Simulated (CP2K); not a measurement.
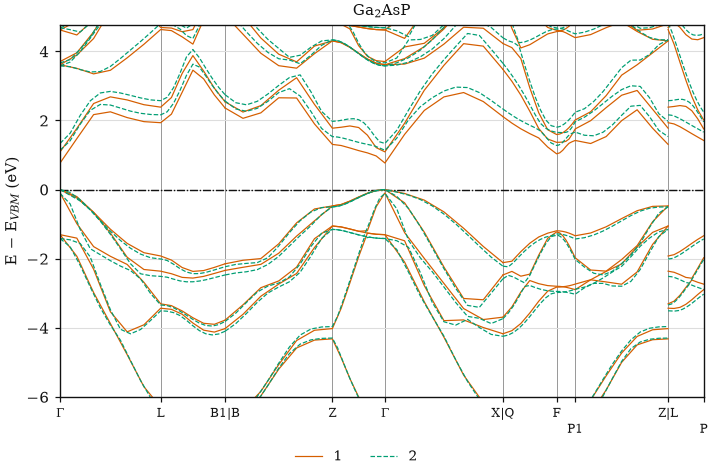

Band structures of Ga2AsP, space group R3m, 4 atoms in the primitive cell (a = 3.930 Å, c = 19.252 Å (hexagonal axes)), by two methods on the same cell. Each is counted from its own valence-band top.

### Which curve is which? The methods: LDA, TB-mBJ.

1 is LDA; 2 is TB-mBJ. LDA gives a gap of 0.77 eV along the path and TB-mBJ gives a gap of 1.14 eV along the path.

Settings. LDA: GTH_POTENTIALS As GTH-PADE-q5, Ga GTH-PADE-q13, P GTH-PADE-q5; TZVP-MOLOPT-PBE-GTH basis, no spin polarisation, no spin-orbit coupling, 8×8×8 k mesh, Fermi-Dirac smearing of 0.01 eV (CP2K). TB-mBJ: POTENTIAL_UZH As GTH-PBE-q5, Ga GTH-PBE-q13, P GTH-PBE-q5; TZVP-MOLOPT-PBE-GTH basis, no spin polarisation, no spin-orbit coupling, 8×8×8 k mesh, Fermi-Dirac smearing of 0.026 eV (CP2K 2026.2).

In reduced coordinates of the cell that was run, L is (0, 0.5, 0), B1 is (−0.375, 0.312, 0.188), B is (−0.312, 0.312, 0.5), Z is (0, 0, 0.5), X is (−0.344, 0.344, 0), Q is (−0.344, 0.312, 0.344), F is (−0.5, 0, 0.5), P1 is (−0.469, 0, 0.656) and P is (0, 0.469, 0.344). Bands are joined in order of energy. The basis of atomic orbitals isn't converged, which shifts gaps and empty levels. Spin-orbit coupling is left out, which matters for As. The cell comes from a database of computed structures, and whether it is the stable form of this composition wasn't checked. TB-mBJ: this is a model potential without an energy functional, so only levels have meaning. TB-mBJ: the potentials were made for another functional. TB-mBJ: with pseudopotentials the parameter c of TB-mBJ lacks the core density, which can leave the gap too small. LDA, GGA and most meta-GGA functionals understate gaps.

Wall-clock times with 4 atoms in the input: LDA band structure, 41 s; TB-mBJ band structure, 1.7 min. They ran on 4 MPI ranks of Arm Neoverse V1. Launch command: `OMP_NUM_THREADS=1 mpirun -n 4 cp2k.psmp -i ga2asp_bands.inp -o ga2asp_bands.out`. This isn't a like-for-like benchmark. The hosts were shared, so the times are rough.
